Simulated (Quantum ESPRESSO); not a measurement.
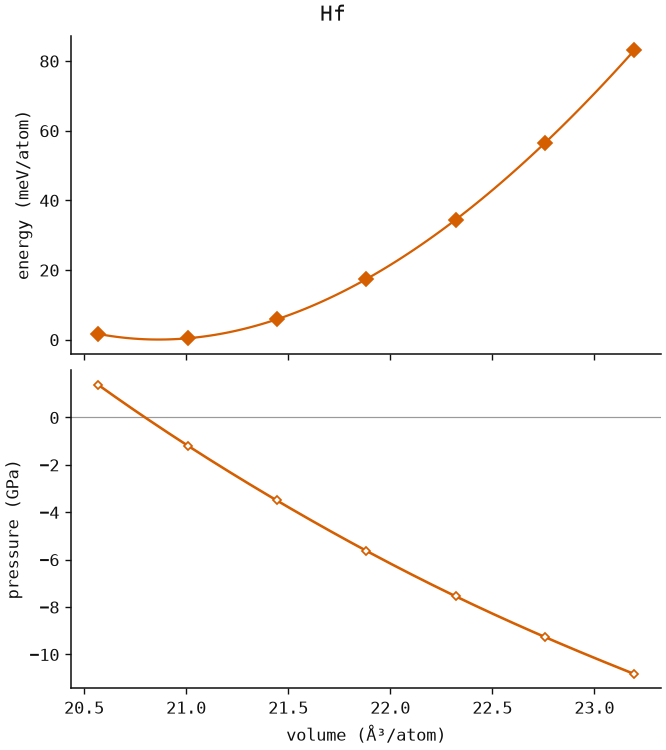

The figure shows the energy and pressure against volume for Hf, space group Fm-3m (No. 225).

Cell as given: a = 3.140 Å, b = 3.140 Å, c = 3.140 Å, α = 60.00°, β = 60.00°, γ = 60.00°; 1 atom.

Method: plane-wave DFT, no spin polarisation; energies at scaled volumes of the given cell, shape and fractions fixed, counted from the fit's minimum, third-order Birch-Murnaghan fit (Quantum ESPRESSO 7.5). Level: LDA.

```tsv
setting	value
k mesh	10×10×10
occupations	Fermi–Dirac
smearing width	0.05 eV
potentials	GBRV 1.5 LDA
wave cutoff	612.3 eV
density cutoff	4898 eV
```

The numbers behind the figure:

| volume (Å³/atom) | energy (meV/atom) | pressure (GPa) |
| --- | --- | --- |
| 20.57 | 1.61 | 1.37 |
| 21.01 | 0.39 | −1.19 |
| 21.44 | 5.78 | −3.51 |
| 21.88 | 17.32 | −5.63 |
| 22.32 | 34.39 | −7.55 |
| 22.76 | 56.42 | −9.27 |
| 23.20 | 82.99 | −10.83 |

Timing: the LDA equation of state behind this took 34 s on 2 MPI ranks of Arm Neoverse V2. The command was `OMP_NUM_THREADS=1 mpirun -n 2 pw.x -nk 2 -in pw.in > pw.out`. The host was shared with other jobs, which can slow a run.
